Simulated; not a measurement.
# Run report: BaSi$_{2}$, band-structure calculation

- system: BaSi$_{2}$ (P-3m1, 3 atoms in the cell)
- method: DFT, LDA, PAW with the program's default frozen-core files, scalar-relativistic, no spin polarisation

The structure derives from an entry of the Crystallography Open Database. It belongs to a series of runs on one base structure; here: PAW files in place of LAPW. Figures and captions count atoms from 1; the log counts them from 0 in places.

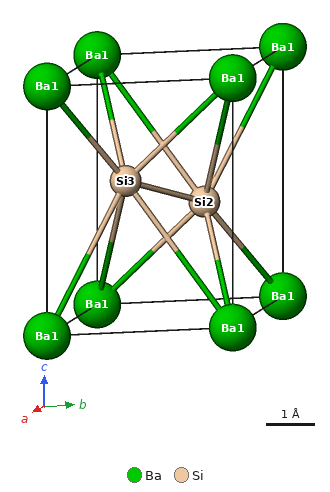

Fig. 1: The structure as given in the input (ball-and-stick view of the cell of the calculation, seen slightly off an axis; atoms are numbered from 1 in the order of the input). An atom can appear more than once, as a periodic image.

### Results in brief

| quantity | value |
| --- | --- |
| outcome | converged |
| space group (tolerance 0.01 Å) | P-3m1 (164) |
| electrons treated | 18 |
| free energy | −6998.2164 eV |
| Fermi energy | 8.617 eV |
| pressure | −2.62 GPa |
| field gradient V_zz (10²¹ V/m²) | Ba −0.19, Si −2.13, Si −2.13 |
| electronic character | metal |
| largest force (length of the vector) | 0.137 eV/Å |
| hardware | 1 thread of Intel Xeon (Granite Rapids), 32 GiB of memory available, shared host |
| wall time | 25 s |
| peak memory | 0.59 GiB |

### Remarks

Warnings of the run: the field gradients leave out spin–orbit coupling.

### The input
```yaml
crystal:
  lattice:
    - [4.0469979176, 0.0, 0.0]
    - [-2.0234989588, 3.5048030057, 0.0]
    - [0.0, 0.0, 5.33]
  atoms:
    - { symbol: Ba, position: [0.0, 0.0, 0.0] }
    - { symbol: Si, position: [0.3333333333, 0.6666666667, 0.432] }
    - { symbol: Si, position: [0.6666666667, 0.3333333333, 0.568] }
kpoints:
  mp_grid: { grid: [12, 12, 8] }
  band_path:
    path:
      - [0.0, 0.0, 0.0]
      - [0.5, 0.0, 0.0]
      - [0.3333333333, 0.3333333333, 0.0]
      - [0.0, 0.0, 0.0]
      - [0.0, 0.0, 0.5]
      - [0.5, 0.0, 0.5]
      - [0.3333333333, 0.3333333333, 0.5]
      - [0.0, 0.0, 0.5]
      - [0.5, 0.0, 0.5]
    npoints: 14
scf:
  occupations: { method: fermi_dirac, width: 0.08 }
hamiltonian:
  xc: lda
  pseudopotentials: { kind: paw }
output:
  forces: true
  stress: true
  eigenvalues: true
  efg: { contact_densities: true }
  populations: true
  bader: true
  dos: { projected: true, de: 0.2, e_range: [-14, 8] }
  write_density: true
  write_potential: true
  elf: true
  volumetric_format: npy
```

Launched with:
```bash
dft run input.yaml --threads 1 --pin off --max-ram 4096MiB --backend cpu --events-out ev --progress --plain --runs-dir out
```

### The program's output
```
Ba: output.efg is read without spin–orbit coupling, which moves field gradients at and beside such atoms by some per cent and up to a factor of two; PAW files take it under magnetization.noncollinear and magnetization.spin_orbit
Engine: dft, x86_64-unknown-linux-gnu
Pseudopotentials: kind: paw
Pseudopotential: Ba, paw, valence charge 10, recommended cutoff 420 eV (normal), Ba.paw
Pseudopotential: Si, paw, valence charge 4, recommended cutoff 420 eV (normal), Si.paw
Functional definition: SPW92
  exchange = slater_x
  correlation = pw_c
Crystal: 3 atoms, lattice volume = 75.600 Å³
Basis set: ecut = 420 eV, 1457 PW (Γ)
Bands: 13, of which v1, the nominal top of the filled ones, is band 9 counted from 1 (8 counted from 0)
Symmetry: 12 space group operations
Space group: P-3m1 (ITA 164), of the structure as read, at distance tolerance 4.2e-5 Å
k-points: 131 of 1152
Non-local potential: Ba, projectors of the file, l = 0: 3, l = 1: 2, l = 2: 2, l = 3: 2
Non-local potential: Si, projectors of the file, l = 0: 2, l = 1: 2, l = 2: 2
PAW form: soft (Blöchl's): semilocal exchange-correlation on the pseudo side does not see the compensation charge
PAW frozen core: Ba, regenerated for the run's functional, and the local potential with it (the file was generated under x = pbe(κ = 0.804, μ = 0.2195149727645171), c = pbe(β = 0.06672455060314922))
PAW frozen core: Si, regenerated for the run's functional, and the local potential with it (the file was generated under x = pbe(κ = 0.804, μ = 0.2195149727645171), c = pbe(β = 0.06672455060314922))
PAW one-centre angular grid: Ba, 194 points (default); XC on 64 Gauss nodes
PAW one-centre angular grid: Si, 110 points (default); XC on 64 Gauss nodes
Initial density: superposition of atomic densities (neutral atoms: chi_scale 0, normalization atom), corrected by the library's trained network
Initial wavefunctions: pseudopotential atomic-orbital guess
Functional: x = slater, c = lda
SCF iter   1: F=—  HF=-6998.222281 eV  |F-HF|=—  |Δ(HF+E_count)|=         —  Δρ=4.46e-3  dr2=2.13e-2  ethr=1.77e-3  ⟨swp⟩=7.0  Hψ=12498  notcnv=0
preconditioner: auto → Kerker (q_TF=auto, 2.148 Å⁻¹)  [metal: Δε(μ)=0.034 eV  Ē_g=9.832 eV  σ=0.080 eV  W_gap=0.10  n_scr=20 (ndim 8)  ℏωp=17.1 eV  f_vac=0.000  D(μ)=0.84/eV (n_scr^D=2)]
SCF iter   2: F=—  HF=-6998.218575 eV  |F-HF|=—  |Δ(HF+E_count)|=   3.71e-3  Δρ=2.69e-3  dr2=9.08e-3  ethr=1.18e-4  ⟨swp⟩=1.3  Hψ=2797  notcnv=0
SCF iter   3: F=—  HF=-6998.216411 eV  |F-HF|=—  |Δ(HF+E_count)|=   2.16e-3  Δρ=3.04e-4  dr2=1.26e-4  ethr=5.05e-5  ⟨swp⟩=2.2  Hψ=2227  notcnv=0
SCF iter   4: F=—  HF=-6998.216402 eV  |F-HF|=—  |Δ(HF+E_count)|=   9.35e-6  Δρ=1.20e-4  dr2=1.50e-5  ethr=7.02e-7  ⟨swp⟩=2.3  Hψ=2318  notcnv=0
SCF iter   5: F=—  HF=-6998.216400 eV  |F-HF|=—  |Δ(HF+E_count)|=   1.62e-6  Δρ=1.49e-5  dr2=2.24e-7  ethr=8.33e-8  ⟨swp⟩=2.5  Hψ=2411  notcnv=0
SCF iter   6: F=-6998.216400 eV  HF=-6998.216400 eV  |F-HF|=4.14e-9  |Δ(HF+E_count)|=   1.32e-8  Δρ=4.62e-6  dr2=2.74e-8  ethr=5.56e-10  ⟨swp⟩=9.8  Hψ=13561  notcnv=0
SCF 1 converged in 6 iterations: F = -6998.216400 eV  dr2 = 2.74e-8
  greatest PAW one-centre occupation: 0.956 electrons in one spin orbital (limit 2), on the Ba atom at site 0 (counted from 0), in its partial waves of l = 0
NSCF: frozen V_eff on 113 k-points
SCF converged after 6 iterations
Free energy (F): -6998.216400 eV
Harris-Foulkes:  -6998.216400 eV  (|F-HF|=4.14e-9)
Internal energy: -6998.197716 eV  (E = F + TS)
E sigma→0 (E₀):  -6998.207058 eV
Entropy (-TS):   -0.018684 eV (-6.228 meV/atom)
Fermi energy:    8.617422 eV
--- Per-component energies (eV) ---
  E_band       = -22.620339
  E_kinetic    = 249.677891
  E_local      = -292.776577  (includes V_loc(G=0)·N_el)
  E_nonlocal   = 113.712700
  E_hartree    = 90.899491
  E_xc         = -277.165278
  E_vxc        = -231.014504  (∫ρ·V_xc dr)
  E_paw        = -6029.596897  (= ΣΔE_a)
  E_vpaw       = -44.018730  (= ΣTr[D̂ρ^β])
  E_aug_tail   = 0.000010  (compensation charges beyond the density's cutoff)
  E_ewald      = -853.400233
  E_core_change = 0.451177  (= ΣΔE_core)
  E_smearing   = -0.018684  (= −TS)
  E_closure    = 0.000000  (closes the sum)
  Σ components = -6998.216400   (vs F -6998.216400, Δ=0.00e0)
--- Forces (eV/Å), atoms counted from 1 ---
  atom   1  Ba     0.00000000    -0.00000000     0.00000000
  atom   2  Si     0.00000000    -0.00000000     0.13731705
  atom   3  Si    -0.00000000     0.00000000    -0.13731705
  max |Σ_I F_I| component: 9.86e-32 eV/Å
--- Stress (GPa, compression-positive) ---
       -2.506566       0.000000      -0.000000
        0.000000      -2.506566      -0.000000
       -0.000000      -0.000000      -2.851287
  P = ⅓ Tr σ = -2.6215 GPa (-26.215 kbar)
--- PAW observables at the nuclei: V_zz in 10²¹ V/m², potentials from the cell's mean, atoms counted from 1 ---
  atom   1  Ba V_zz =    -0.190227   η = 0.0000   by run symmetry: allowed
            electrostatic potential = -9623.650403 V   contact ρ = 2057504.718175 e/Å³
  atom   2  Si V_zz =    -2.131447   η = 0.0000   by run symmetry: allowed
            electrostatic potential = -1361.656957 V   contact ρ = 12694.831311 e/Å³
  atom   3  Si V_zz =    -2.131447   η = 0.0000   by run symmetry: allowed
            electrostatic potential = -1361.656957 V   contact ρ = 12694.831311 e/Å³
--- Band table (eV; the first three rows and the last of 131) ---
  k-point 0: bands = ["-19.1845", "-4.6533", "-3.9647", "-3.9647", "-2.2602", "5.6789", "6.9317", "6.9317", "7.3919", "8.9603", "10.6573", "10.6573", "11.9811"]
  k-point 1: bands = ["-19.1840", "-4.7357", "-3.9637", "-3.9637", "-2.1053", "5.3162", "6.9600", "6.9600", "7.7361", "8.9921", "10.3984", "10.3984", "11.7889"]
  k-point 2: bands = ["-19.1828", "-4.9069", "-3.9611", "-3.9611", "-1.7446", "4.6627", "7.0331", "7.0331", "8.3682", "9.0987", "9.9658", "9.9658", "11.3677"]
  k-point 130: bands = ["-19.0686", "-4.6568", "-4.6568", "-4.4743", "0.5557", "0.5557", "4.6882", "7.2496", "7.2496", "10.3982", "11.6649", "11.6649", "12.5971"]
--- Löwdin populations: 3 sites ---
  site symbol       q [e]
     0     Ba      8.3365
     1     Si      4.5661
     2     Si      4.5661
  spilling = 0.029522 (of n_electrons = 18.000000)
--- Bader charges: 3 sites ---
  site symbol  charge [e]  shift [e]
     0     Ba      1.0121     0.0000
     1     Si     -0.5060     0.0000
     2     Si     -0.5061     0.0000
  estimated error of the sums over rays = 6.6e-4 e
```

### File bader_charges.tsv
```
# site	symbol	x_ang	y_ang	z_ang	partial_charge_e	electrons	volume_ang3	relative_density_drop	shared_charge_e	partial_wave_shift_e
# quadrature_error_electrons = 6.6e-4
0	Ba	0.0000	0.0000	0.0000	1.01209	54.98791	28.03	-	1.01209	0.00000
1	Si	0.0000	2.3365	2.3026	-0.50603	14.50603	23.79	-	-0.50603	0.00000
2	Si	2.0235	1.1683	3.0274	-0.50606	14.50606	23.79	-	-0.50606	0.00000
```

### File populations.tsv
```
# site	symbol	l	j	q
# orbitals = lowdin
# n_electrons = 18.000000
# spilling = 0.029522
0	Ba	0_5S	-	1.935316
0	Ba	0_6S	-	0.467314
0	Ba	1_5P	-	5.933822
1	Si	0_3S	-	1.382950
1	Si	1_3P	-	3.183128
2	Si	0_3S	-	1.382950
2	Si	1_3P	-	3.183128
```

### File rho_z.tsv
```
# z_ang	rho[e/angstrom^3]
# format = dft-planar-average/11
# lattice	4.046997918	0.000000000	0.000000000
# lattice	-2.023498959	3.504803006	0.000000000
# lattice	0.000000000	0.000000000	5.330000000
# sites	3
# site	56	0.000000000	0.000000000	0.000000000
# site	14	0.000000000	2.336535337	2.302560000
# site	14	2.023498959	1.168267669	3.027440000
0.000000	3.657153e-1
0.148056	3.651566e-1
0.296111	3.606598e-1
0.444167	3.442071e-1
0.592222	3.083970e-1
0.740278	2.565098e-1
0.888333	2.033700e-1
1.036389	1.641357e-1
1.184444	1.449628e-1
1.332500	1.435531e-1
1.480556	1.540105e-1
1.628611	1.698503e-1
1.776667	1.860526e-1
1.924722	2.012570e-1
2.072778	2.170809e-1
2.220833	2.345221e-1
2.368889	2.514189e-1
2.516944	2.636556e-1
2.665000	2.680742e-1
2.813056	2.636556e-1
2.961111	2.514189e-1
3.109167	2.345221e-1
3.257222	2.170809e-1
3.405278	2.012570e-1
3.553333	1.860526e-1
3.701389	1.698503e-1
3.849444	1.540105e-1
3.997500	1.435531e-1
4.145556	1.449628e-1
4.293611	1.641357e-1
4.441667	2.033700e-1
4.589722	2.565098e-1
4.737778	3.083970e-1
4.885833	3.442071e-1
5.033889	3.606598e-1
5.181944	3.651566e-1
```

### File v_z.tsv
```
# z_ang	v_es[eV]	v_tot[eV]
# format = dft-planar-average/11
# xc	lda
# density_cutoff_ev	1680
# datasets	Ba=:simpson_from_first_knot:soft:shift=-2375417	Si=:simpson_from_first_knot:soft:shift=-1875348
# lattice	4.046997918	0.000000000	0.000000000
# lattice	-2.023498959	3.504803006	0.000000000
# lattice	0.000000000	0.000000000	5.330000000
# sites	3
# site	56	0.000000000	0.000000000	0.000000000
# site	14	0.000000000	2.336535337	2.302560000
# site	14	2.023498959	1.168267669	3.027440000
0.000000	-1.373143e0	-1.234757e1
0.148056	-1.124071e0	-1.201658e1
0.296111	-3.870990e-1	-1.103995e1
0.444167	8.004381e-1	-9.481626e0
0.592222	2.361361e0	-7.476127e0
0.740278	4.152700e0	-5.238292e0
0.888333	5.940990e0	-3.063314e0
1.036389	7.416636e0	-1.302678e0
1.184444	8.302856e0	-2.666036e-1
1.332500	8.538491e0	-3.279817e-2
1.480556	8.167577e0	-5.465956e-1
1.628611	7.039230e0	-1.939137e0
1.776667	5.297169e0	-4.067438e0
1.924722	3.357961e0	-6.485722e0
2.072778	1.541051e0	-8.777156e0
2.220833	-3.382949e-2	-1.073262e1
2.368889	-1.463548e0	-1.242678e1
2.516944	-2.553390e0	-1.368606e1
2.665000	-2.957810e0	-1.415410e1
2.813056	-2.553390e0	-1.368606e1
2.961111	-1.463548e0	-1.242678e1
3.109167	-3.382949e-2	-1.073262e1
3.257222	1.541051e0	-8.777156e0
3.405278	3.357961e0	-6.485722e0
3.553333	5.297169e0	-4.067438e0
3.701389	7.039230e0	-1.939137e0
3.849444	8.167577e0	-5.465956e-1
3.997500	8.538491e0	-3.279817e-2
4.145556	8.302856e0	-2.666036e-1
4.293611	7.416636e0	-1.302678e0
4.441667	5.940990e0	-3.063314e0
4.589722	4.152700e0	-5.238292e0
4.737778	2.361361e0	-7.476127e0
4.885833	8.004381e-1	-9.481626e0
5.033889	-3.870990e-1	-1.103995e1
5.181944	-1.124071e0	-1.201658e1
```

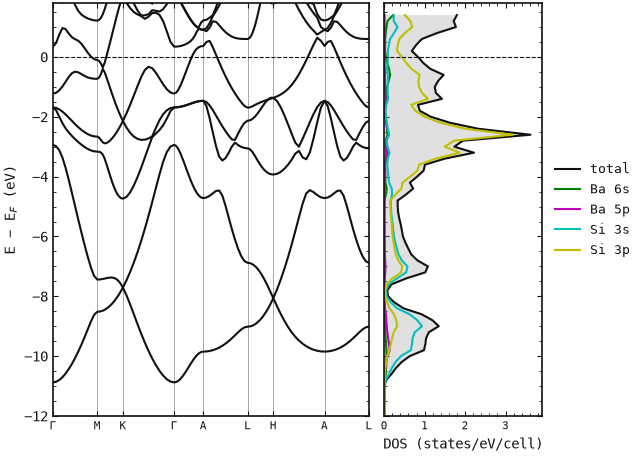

Fig. 2: Band structure along Γ–M–K–Γ–A–L–H–A–L and density of states (projected on Löwdin-orthogonalised atomic shells), with energies from the Fermi level. Bands cross the Fermi level: a metal at this level of theory.

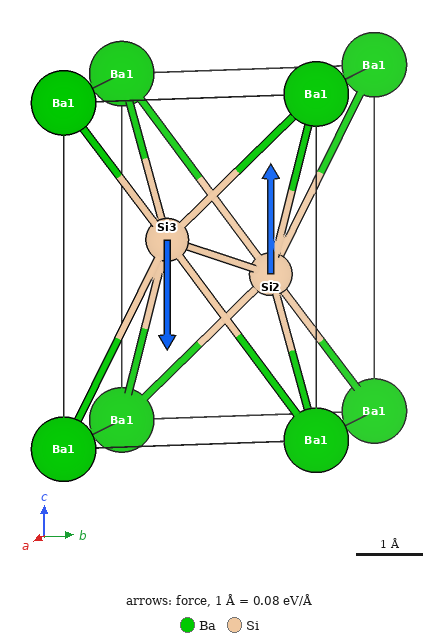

Fig. 3: Forces on the atoms as blue arrows (ball-and-stick view of the cell of the calculation, seen slightly off an axis; atoms are numbered from 1 in the order of the input). The largest act on Si2, Si3 (0.14 eV/Å). The geometry is not a stationary point of this energy.

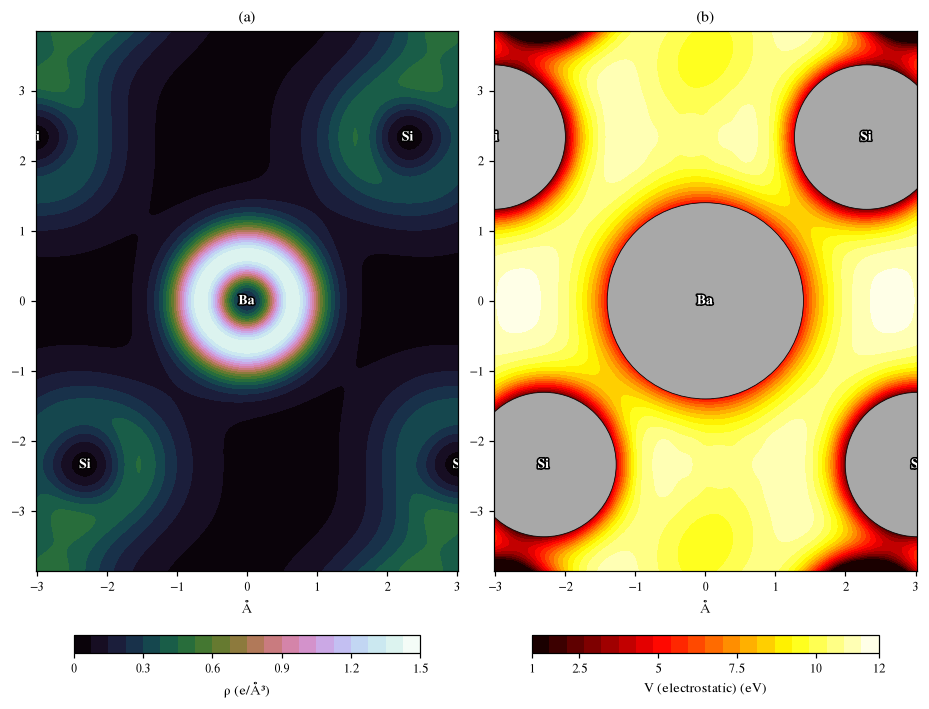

Fig. 4: (a) valence pseudo-density; (b) electrostatic potential (local pseudopotential plus Hartree) felt by an electron on the (110) plane of the conventional cell. Grey discs, where drawn, cover atomic cores. The section cuts through Ba and Si sites. Ba–Si (3.28 Å): the density is about 0.14 e/Å³ at the midpoint. Away from the nuclei the density in this plane falls to 0.04 e/Å³ at its lowest. Outside the cores the potential energy rises away from the atoms and is highest about 2.3 Å from the nearest atoms; outside the discs it spans about 10 eV, and its zero is arbitrary. In a PAW calculation such maps are meaningful between the atoms, not at the nuclei.

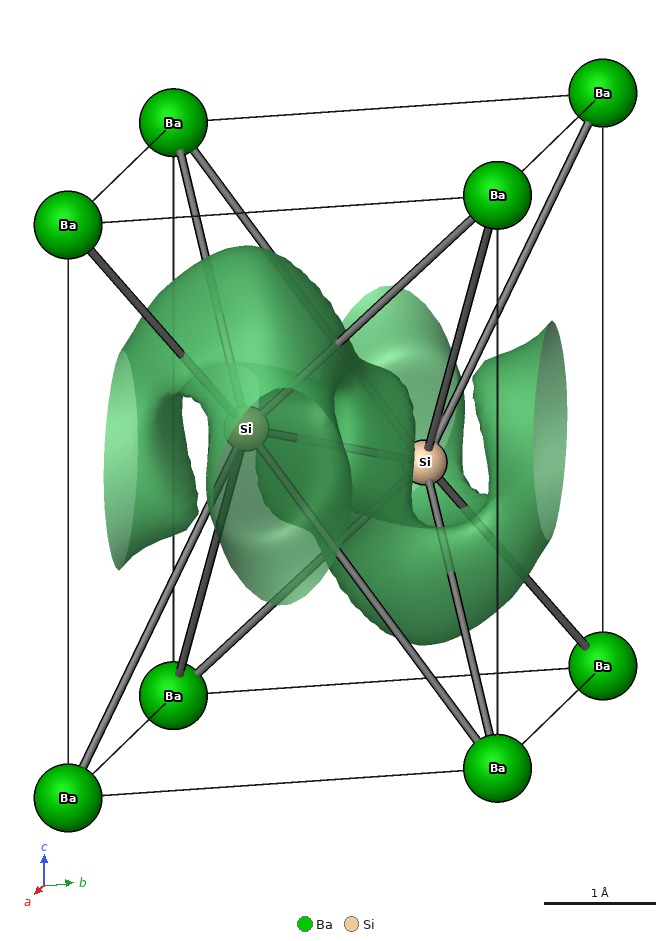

Fig. 5: Isosurface of the electron localisation function at 0.7 (green), seen slightly off an axis. Only the valence region is drawn (cores and ρ < 0.01 e/Å³ removed). Sticks mark near contacts. The outline is the cell set on symmetry axes. Ba–Si (3.28 Å): the ELF peaks at about 0.80 in the valence shell of Si, 0.9 Å from its nucleus, and drops to about 0.15 between the two atoms; no shared pair; the contact is polar.
